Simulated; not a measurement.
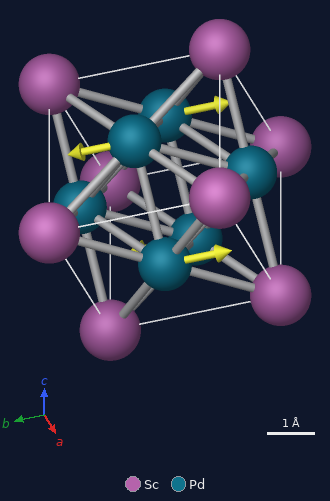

The lowest optical mode of crystalline ScPd3, space group Pm-3m (No. 221), at the zone centre. The yellow arrows are the displacements of the atoms (eigenvector over the root of the mass), of arbitrary overall length and sign. Style: ball-and-stick. Shown: the cell of the calculation, from a free direction.

These are results of an electronic-structure code, DFT LDA, scalar-relativistic, plane waves, PAW, not measurements.

The input:
```yaml
crystal:
  lattice:
    - [3.9027291362, 0.0, 0.0]
    - [0.0, 3.9027291362, 0.0]
    - [0.0, 0.0, 3.9027291362]
  atoms:
    - { symbol: Sc, position: [0.0, 0.0, 0.0] }
    - { symbol: Pd, position: [0.0, 0.5, 0.5] }
    - { symbol: Pd, position: [0.5, 0.0, 0.5] }
    - { symbol: Pd, position: [0.5, 0.5, 0.0] }
basis:
  ecutwfc: 420
kpoints:
  mp_grid: { grid: [12, 12, 12] }
hamiltonian:
  xc: lda
scf:
  occupations: { method: fermi_dirac, width: 0.15 }
output:
  eigenvalues: true
phonons:
  method: dfpt
  eigenvectors: true
```

Command:
```bash
dft run input.yaml --threads 1 --pin off --max-ram 3072MiB --backend cpu --events-out ev --progress --plain --runs-dir out
```

The frequencies depend somewhat on the k-mesh and the smearing.

Q: Is the structure stable against all modes at this point?

A: Yes: this softest mode has a real frequency, and so have all others here. That speaks for this wave vector alone: the rest of the zone wasn't checked in this run. This is the T₂u mode (triply degenerate; one member of the set is drawn) at 146 cm⁻¹, the lowest optical level, silent by symmetry (neither infrared- nor Raman-active). The Sc atoms stay at rest; all motion is along b; atoms of one kind move against one another, with no net shift of their sublattice.

A run of the LDA phonon calculation behind this needed 6.4 min (wall time) on one thread of Arm Neoverse V1, with a peak memory of 2.2 GiB. The host was shared, and the program was a development build.
